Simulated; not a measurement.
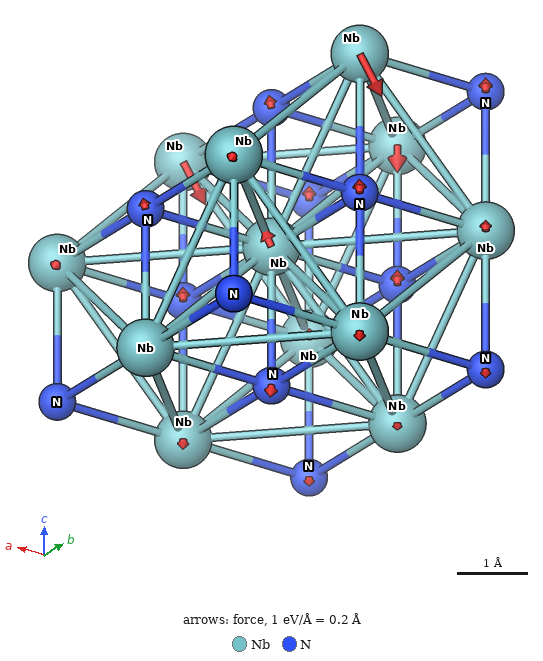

Starting geometry of a slab of composition NbN (cut from the Fm-3m phase) with the computed forces as red arrows. A ball-and-stick model of the atoms within 4.2 Å of the atom that moves most (axes of the 1 × 2 repeat of the cell, outlined in the plane, without the vacuum (origin shifted)), seen from a free direction.

Case: stripe over 1.5 of 3 cells, two steps. 12 atoms are held fixed.

Method: DFT PBE, scalar-relativistic, plane waves, PAW.

Input file:
```yaml
crystal:
  lattice:
    - [13.2646291947, 0.0, 0.0]
    - [0.0, 4.4215430649, 0.0]
    - [0.0, 0.0, 18.6323145973]
  atoms:
    - { symbol: Nb, position: [0.1666666667, 0.0, 0.0805052959] }
    - { symbol: "N", position: [0.0, 0.0, 0.0805052959] }
    - { symbol: Nb, position: [0.1666666667, 0.5, 0.1991578402] }
    - { symbol: "N", position: [0.0, 0.5, 0.1991578402] }
    - { symbol: Nb, position: [0.0, 0.0, 0.1991578402] }
    - { symbol: "N", position: [0.1666666667, 0.0, 0.1991578402] }
    - { symbol: Nb, position: [0.0, 0.5, 0.0805052959] }
    - { symbol: "N", position: [0.1666666667, 0.5, 0.0805052959] }
    - { symbol: Nb, position: [0.5, 0.0, 0.0805052959] }
    - { symbol: "N", position: [0.3333333333, 0.0, 0.0805052959] }
    - { symbol: Nb, position: [0.5, 0.5, 0.1991578402] }
    - { symbol: "N", position: [0.3333333333, 0.5, 0.1991578402] }
    - { symbol: Nb, position: [0.3333333333, 0.0, 0.1991578402] }
    - { symbol: "N", position: [0.5, 0.0, 0.1991578402] }
    - { symbol: Nb, position: [0.3333333333, 0.5, 0.0805052959] }
    - { symbol: "N", position: [0.5, 0.5, 0.0805052959] }
    - { symbol: Nb, position: [0.8333333333, 0.0, 0.0805052959] }
    - { symbol: "N", position: [0.6666666667, 0.0, 0.0805052959] }
    - { symbol: Nb, position: [0.8333333333, 0.5, 0.1991578402] }
    - { symbol: "N", position: [0.6666666667, 0.5, 0.1991578402] }
    - { symbol: Nb, position: [0.6666666667, 0.0, 0.1991578402] }
    - { symbol: "N", position: [0.8333333333, 0.0, 0.1991578402] }
    - { symbol: Nb, position: [0.6666666667, 0.5, 0.0805052959] }
    - { symbol: "N", position: [0.8333333333, 0.5, 0.0805052959] }
    - { symbol: Nb, position: [0.1666666667, 0.0, 0.3178103844] }
    - { symbol: "N", position: [0.0, 0.0, 0.3178103844] }
    - { symbol: Nb, position: [0.0, 0.5, 0.3178103844] }
    - { symbol: "N", position: [0.1666666667, 0.5, 0.3178103844] }
    - { symbol: Nb, position: [0.5, 0.0, 0.3178103844] }
    - { symbol: "N", position: [0.3333333333, 0.0, 0.3178103844] }
    - { symbol: Nb, position: [0.3333333333, 0.5, 0.3178103844] }
    - { symbol: "N", position: [0.5, 0.5, 0.3178103844] }
    - { symbol: Nb, position: [0.8333333333, 0.0, 0.3178103844] }
    - { symbol: "N", position: [0.6666666667, 0.0, 0.3178103844] }
    - { symbol: Nb, position: [0.6666666667, 0.5, 0.3178103844] }
    - { symbol: "N", position: [0.8333333333, 0.5, 0.3178103844] }
    - { symbol: Nb, position: [0.1666666667, 0.5, 0.4364629287] }
    - { symbol: "N", position: [0.0, 0.5, 0.4364629287] }
    - { symbol: Nb, position: [0.0, 0.0, 0.4364629287] }
    - { symbol: "N", position: [0.1666666667, 0.0, 0.4364629287] }
    - { symbol: "N", position: [0.3333333333, 0.5, 0.4364629287] }
    - { symbol: Nb, position: [0.3333333333, 0.0, 0.4364629287] }
basis:
  ecutwfc: 420
kpoints:
  mp_grid: { grid: [3, 8, 1] }
hamiltonian:
  xc: pbe
scf:
  occupations: { method: gaussian, width: 0.1 }
output:
  forces: true
  eigenvalues: true
  write_density: true
  write_potential: true
  elf: true
  volumetric_format: npy
relax:
  adjacent_minimum: "off"
  f_tol: 0.02
  max_steps: 45
  constraints: [{ sites: [0, 1, 6, 7, 8, 9, 14, 15, 16, 17, 22, 23] }]
efield:
  axis: 3
  dipole_correction: true
  ramp_width: 0.04
```

Command:
```bash
dft run input.yaml --threads 4 --pin off --max-ram 11264MiB --backend cpu --events-out ev --progress --plain --runs-dir out
```

Question: What follows when this structure is relaxed?

Answer: It isn't relaxed: the largest force vector, on Nb atoms, is 3.55 eV/Å. The final displacements follow the starting forces only in part (cosine between the two patterns 0.75). The largest moves, 0.30 Å, are those of Nb27 and Nb31. Nb31 goes at 72° to the normal (+c side). Largest moves by element: Nb 0.30 Å, N 0.22 Å. The cell stays as it was. Among the contacts that change: Nb3–Nb31 3.127 → 3.459 Å, Nb25–Nb42 3.127 → 2.826 Å, N28–Nb31 2.211 → 2.495 Å, Nb25–Nb31 3.127 → 3.332 Å. Bond angles that change, for instance: Nb42–N41–Nb42 180.0° → 167.1°, Nb31–N41–Nb42 90.0° → 85.4°, Nb37–N41–Nb42 90.0° → 85.8°. After 7 accepted moves (10 points after the start) the energy has fallen by 2.716 eV per cell of the calculation. The largest force component left free by the constraints goes from 2.9 to 0.012 eV/Å. The line search rejected the trial steps at points 7, 9 of the run, counted from 0. 1 step only repeated the SCF at the same geometry.

Timing: a run of the PBE relaxation behind this (42 atoms in its input) took 8.5 min of wall time on 4 threads of Intel Xeon 6975P-C (Granite Rapids), with a peak memory of 5.3 GiB. The host was shared with other jobs. The program was a development build.
